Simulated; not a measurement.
Single-point calculation of P₁₆F (part 2 of 2)

The same run, continued: P₁₆F (slab, 17 atoms in the cell); DFT PBE+D3(BJ), scalar-relativistic, plane waves, PAW, no spin polarisation; cutoff 420 eV, 5×6×1 k-mesh, Gaussian smearing of 0.1 eV. The structure derives from an entry of the Crystallography Open Database. It belongs to a series of runs on one base structure; here: F lifted by +0.70 A from its best place.

Geometry of the input (Å; fractional positions):
```
6.6450  0.0000  0.0000
-1.6613  5.0958  0.0000
0.0000  0.0000  26.7345
P  0.4468  0.7872  0.3179
P  0.9468  0.7872  0.3179
P  0.1968  0.7872  0.3735
P  0.6968  0.7872  0.3735
P  0.3032  0.2128  0.3959
P  0.8032  0.2128  0.3959
P  0.0532  0.2128  0.4514
P  0.5532  0.2128  0.4514
P  0.4436  0.7739  0.4608
P  0.9436  0.7739  0.4608
P  0.1782  0.7123  0.5154
P  0.6782  0.7123  0.5154
P  0.2819  0.1260  0.5446
P  0.7819  0.1260  0.5446
P  0.0449  0.1777  0.5953
P  0.5449  0.1777  0.5953
F  0.0449  0.9277  0.6576
```

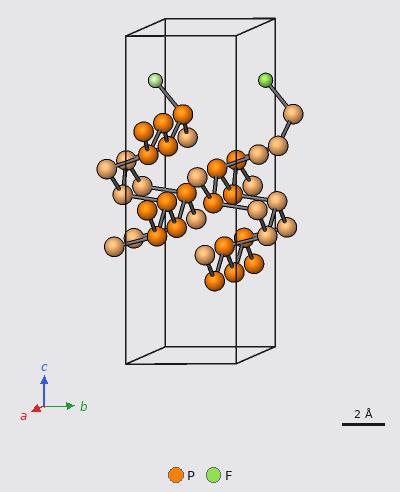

Fig. 1: The structure as given in the input (ball-and-stick view of the cell of the calculation, with the vacuum cut short, seen slightly off an axis; neighbours outside the cell are drawn fainter).

## Output, continued
```
--- Stress (GPa, compression-positive) ---
       -1.047815       0.149242      -0.209097
        0.149242      -0.084501       0.462450
       -0.209097       0.462450      -0.778266
  P = ⅓ Tr σ = -0.6369 GPa (-6.369 kbar)
--- Band table (eV; the first three rows and the last of 16) ---
  k-point 0: bands = ["-22.5547", "-17.2722", "-15.9557", "-14.8058", "-14.3510", "-14.2456", "-14.1158", "-13.7320", "-12.3063", "-11.7854", "-11.6658", "-11.5221", "-11.2697", "-10.4950", "-10.2052", "-9.3570", "-7.9852", "-7.3057", "-7.1785", "-6.9301", "-6.8291", "-6.7217", "-6.6672", "-6.0117", "-5.5674", "-5.3374", "-4.9663", "-4.8465", "-4.7614", "-4.6757", "-4.5160", "-4.3208", "-4.2588", "-3.8428", "-3.8200", "-3.7699", "-3.5801", "-3.4386", "-3.2620", "-3.0153", "-2.9765", "-2.5359", "-1.9836", "-1.6262", "-1.1458", "-0.4168", "-0.2697", "-0.0268", "0.1332", "0.3534", "0.4188", "0.4421", "0.6401", "0.9269", "1.0200", "1.0367", "1.3355", "1.6668", "1.7644", "2.1423", "2.6540"]
  k-point 1: bands = ["-22.5546", "-17.1859", "-15.9133", "-14.8235", "-14.4363", "-14.3184", "-14.1303", "-13.7374", "-12.3038", "-11.9827", "-11.6613", "-11.4785", "-11.1206", "-10.7143", "-10.4171", "-9.1903", "-7.7471", "-7.4198", "-7.1888", "-6.9823", "-6.8309", "-6.3900", "-6.3762", "-6.2169", "-5.5764", "-5.4402", "-4.8891", "-4.8349", "-4.7216", "-4.5676", "-4.5166", "-4.1613", "-4.0890", "-3.8865", "-3.7977", "-3.7382", "-3.6296", "-3.5575", "-3.3030", "-3.0838", "-2.9329", "-2.2378", "-1.9185", "-1.6990", "-1.1313", "-0.4757", "-0.2051", "-0.1326", "0.1638", "0.2514", "0.3944", "0.6555", "0.8968", "0.9219", "1.0691", "1.1211", "1.4387", "1.5023", "1.6340", "1.8042", "2.7172"]
  k-point 2: bands = ["-22.5544", "-16.9745", "-15.8260", "-14.9555", "-14.6458", "-14.4361", "-14.1301", "-13.7372", "-12.3044", "-11.9826", "-11.6613", "-11.4788", "-11.1210", "-10.9773", "-10.7434", "-9.1918", "-7.4972", "-7.4118", "-7.1763", "-6.8493", "-6.7049", "-6.3890", "-6.2087", "-5.7520", "-5.6084", "-5.4927", "-4.8377", "-4.7724", "-4.6499", "-4.5174", "-4.3474", "-4.0564", "-4.0324", "-3.8605", "-3.7388", "-3.6302", "-3.5954", "-3.4839", "-3.1111", "-3.0081", "-2.7865", "-2.0723", "-1.9132", "-1.7431", "-1.1214", "-0.9032", "-0.2213", "-0.1247", "0.1298", "0.2528", "0.3677", "0.6073", "0.6659", "0.9222", "1.0769", "1.1417", "1.2035", "1.5032", "1.6514", "1.7576", "1.8408"]
  k-point 15: bands = ["-22.5546", "-16.7835", "-15.9480", "-15.4941", "-14.8404", "-14.3542", "-13.8869", "-13.6724", "-13.5978", "-11.8009", "-10.8266", "-10.7283", "-10.3042", "-9.7022", "-9.2185", "-8.8907", "-8.0436", "-7.9941", "-7.7914", "-7.7301", "-7.0620", "-6.8454", "-6.8234", "-6.4193", "-6.1417", "-5.9180", "-5.8076", "-5.2656", "-5.0116", "-4.7690", "-4.4193", "-4.2542", "-4.1566", "-3.9055", "-3.7980", "-3.6932", "-3.5020", "-3.3699", "-3.2057", "-3.0597", "-2.8012", "-2.6808", "-2.0135", "-1.6232", "-1.3663", "-0.6635", "0.0582", "0.3026", "0.6833", "0.8634", "0.9380", "1.1063", "1.2169", "1.6489", "1.7631", "2.0461", "2.1352", "2.2563", "2.4674", "2.6790", "2.9040"]
```

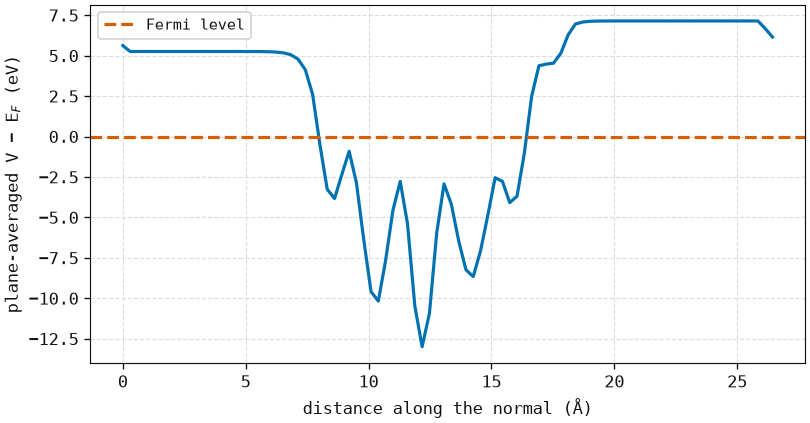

Fig. 2: Plane average of the electrostatic potential energy of an electron across the cell, from the Fermi level. The vacuum level lies 7.14 eV above the Fermi level on the upper side and 5.26 eV on the lower.

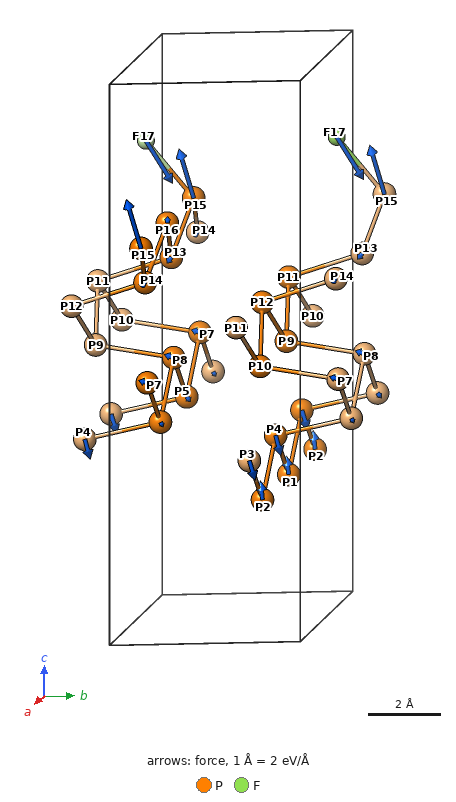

Fig. 3: Forces on the atoms as blue arrows (ball-and-stick view of the cell of the calculation, with the vacuum cut short, seen slightly off an axis; neighbours outside the cell are drawn fainter; atoms are numbered from 1 in the order of the input); the smallest are left out. The largest act on P15 (3.14 eV/Å); F17 (3.00 eV/Å); P4 (1.24 eV/Å); P3 (1.21 eV/Å), among others. The geometry is not a stationary point of this energy.

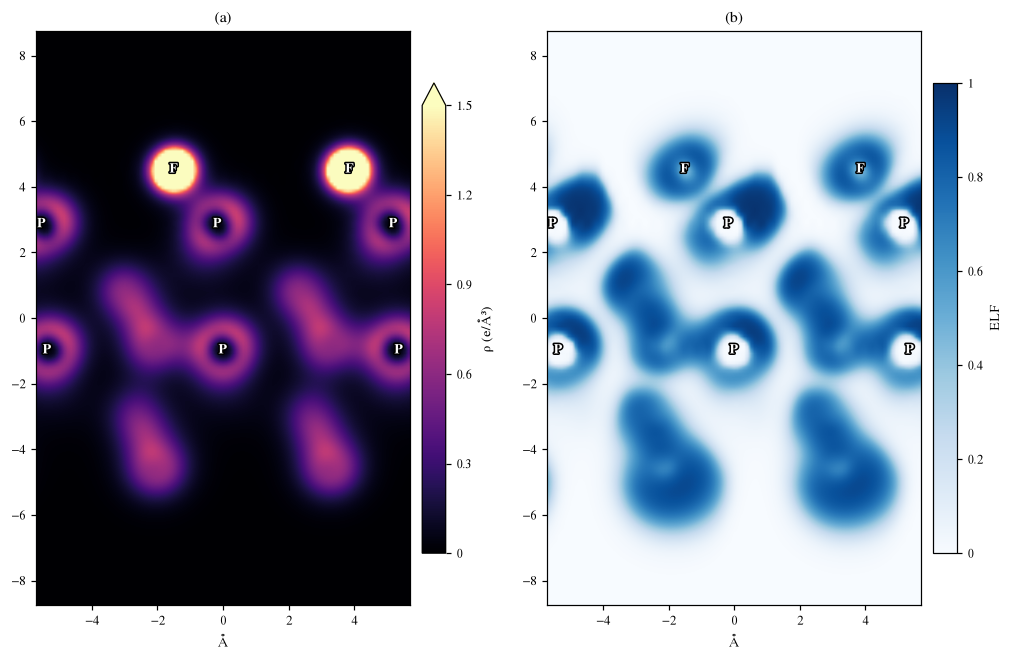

Fig. 4: (a) valence charge density (pseudo); (b) ELF on the (100) plane of the calculation cell, a cut from vacuum to vacuum. Atoms in the plane: P and F. The density dies away to nearly zero in the vacuum. In a PAW calculation such maps are meaningful between the atoms, not at the nuclei.

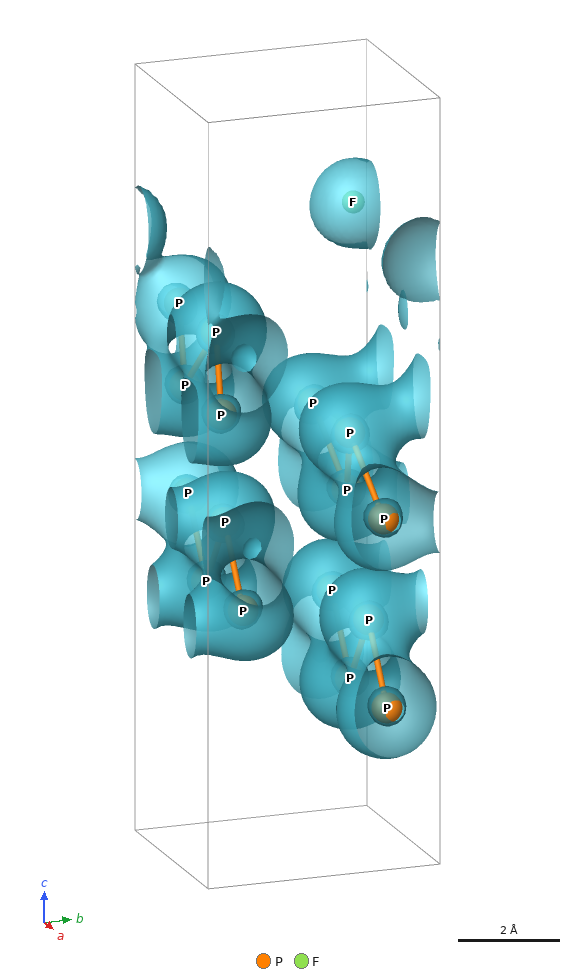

Fig. 5: Isosurface of the valence charge density (pseudo) at 0.4 e/Å³ (cyan), seen slightly off an axis. Sticks mark near contacts. At this value the density is joined into chains; it holds about 60 % of the electrons treated as valence. On the grid the lowest density along these lines, outside the cores, is 0.47 e/Å³ (P–F, 2.14 Å), 0.82 e/Å³ (P–P, 2.16 Å) and 0.74 e/Å³ (P–P, 2.23 Å).

## Key numbers

| quantity | value |
| --- | --- |
| outcome | converged |
| electrons treated | 87 |
| free energy | −12899.5466 eV |
| work function, top face | 7.14 eV |
| work function, bottom face | 5.26 eV |
| Fermi energy | −1.653 eV |
| gap on the k-point mesh | none (metallic) |
| work function (upper face) | 7.14 eV |
| largest force (length of the vector) | 3.137 eV/Å |
| wall time | 61 s (CPU time 2 min) |
| peak memory | 1.4 GiB |

## Notes

The program warns: the exchange-correlation potential is rough where the density is thin. The cell holds an odd number of electrons but the run has no spin polarisation.

Hardware: 2 threads of Arm Neoverse V2. The host was shared with other jobs. The program was a development build.
